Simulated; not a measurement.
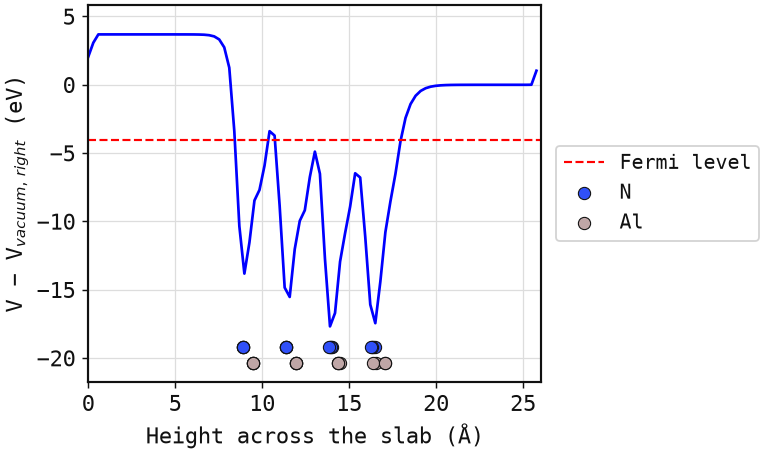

Plane-averaged electrostatic potential energy of an electron across the slab; circles at the bottom mark the heights of the atoms. System: a (001) slab cut from AlN (P6_3mc), ended by Al above and N below, 32 atoms in the cell, the slab at its places in the relaxed adsorbed structure. Computed with an electronic-structure code: DFT PBE+D3(BJ), scalar-relativistic, plane waves, PAW, no spin polarisation, 3×3×1 k mesh, 420 eV cutoff, Gaussian smearing of 0.05 eV.

The work function is 4.03 eV at the right face and 7.72 eV at the left. The vacuum level is 3.69 eV higher at the left than at the right, so the slab carries a dipole along its normal; the ramp in the vacuum, at or near the edge of the plot, is the dipole correction that keeps each side flat. The outermost atoms are 8.2 Å apart, which leaves 17.9 Å of vacuum in a cell 26.1 Å high.

The atoms aren't at rest in this cell (largest force 2.9 eV/Å), so the relaxed material can differ.

Cost: the PBE+D3(BJ) single point behind this (32 atoms in its input) took 23 s of wall time on 4 threads of Arm Neoverse V1, with a peak memory of 1.8 GiB. The host was shared with other jobs. The program was a development build.
